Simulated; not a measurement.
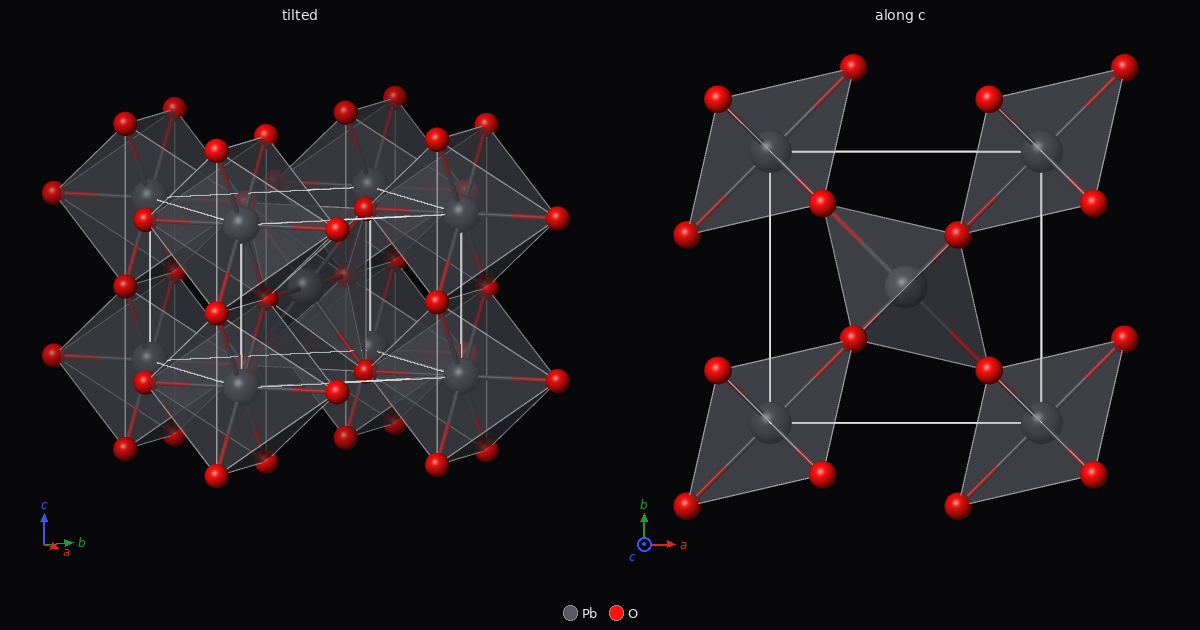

The crystal in a polyhedral representation, seen slightly off an axis and along the c axis. The unit cell is outlined; an atom on or near a face, edge or corner is repeated at each equivalent position. Some neighbours outside the box are added.

Cell parameters: a = 4.937 Å, b = 4.938 Å, c = 3.390 Å, α = 90.00°, β = 90.00°, γ = 90.00°.

The composition is PbO$_{2}$.

> What does the coordination shell of Pb look like?

Six O in a distorted octahedral arrangement at about 2.1 Å.

> Describe the environment of the O atoms.

Each O has three Pb at about 2.1 Å.

> Identify the polyhedra and their connectivity.

The polyhedra are PbO6 octahedra; they share corners and edges.

The structure was taken from a structure listed in the Materials Project, with elements exchanged, so it need not be a known form of the compound. A relaxation with the program, DFT LDA, scalar-relativistic, plane waves, PAW gave the geometry drawn.

Time and hardware: the LDA cell relaxation behind this (6 atoms in its input) took 1.8 min of wall time on 2 threads of AMD EPYC (Zen 3), with a peak memory of 0.6 GiB. The host was shared, and the program was a development build.
